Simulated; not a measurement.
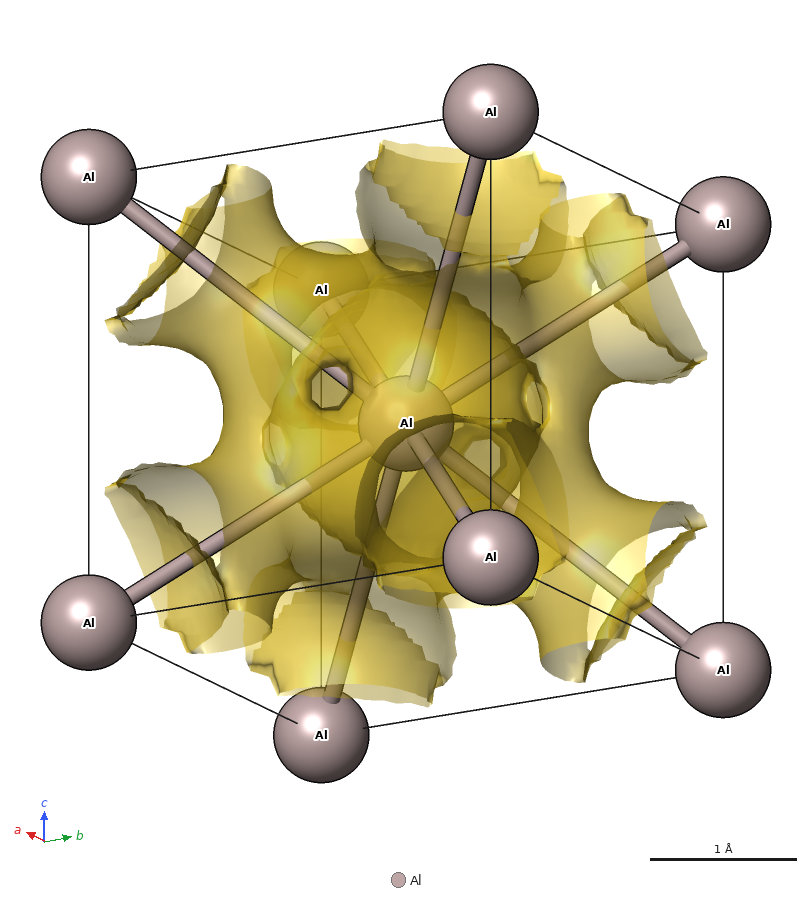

The picture shows: Al. Isosurface of the electron localisation function at 0.55 (yellow), seen at an oblique angle. Only the valence region is drawn (cores and ρ < 0.01 e/Å³ removed). Sticks mark near contacts.

Space group Im-3m; a structure from a database of computed crystals, not necessarily the ambient phase.

Computed with Kohn-Sham DFT of a periodic cell, PBEsol with D4, built-in PAW.

```cif
data_structure
_symmetry_space_group_name_H-M 'P 1'
_symmetry_Int_Tables_number 1
_cell_length_a 3.1867
_cell_length_b 3.1867
_cell_length_c 3.1867
_cell_angle_alpha 90.000
_cell_angle_beta 90.000
_cell_angle_gamma 90.000
_cell_volume 32.36
loop_
_atom_site_label
_atom_site_type_symbol
_atom_site_fract_x
_atom_site_fract_y
_atom_site_fract_z
_atom_site_occupancy
Al1 Al 0.00000 0.00000 0.00000 1
Al2 Al 0.50000 0.50000 0.50000 1
```

### What do the ELF domains correspond to?

The ELF exceeds this value in one network that runs through the whole crystal, counted in one cell of 2 atoms. Regions shared between cells count once. There are no localised bonds or lone pairs at this value. Along the contacts the grid gives the following. Al–Al (2.76 Å): the ELF peaks at about 0.65 between the atoms.

Time and hardware: the PBEsol+D4 cell relaxation behind this took 1.5 s on 2 threads of Arm Neoverse V2, with a peak memory of 0.25 GiB. The command was `dft run input.yaml --threads 2 --pin off --max-ram 5632MiB --backend cpu --events-out ev --progress --plain --runs-dir out`. The host was shared with other jobs. The program was a development build.
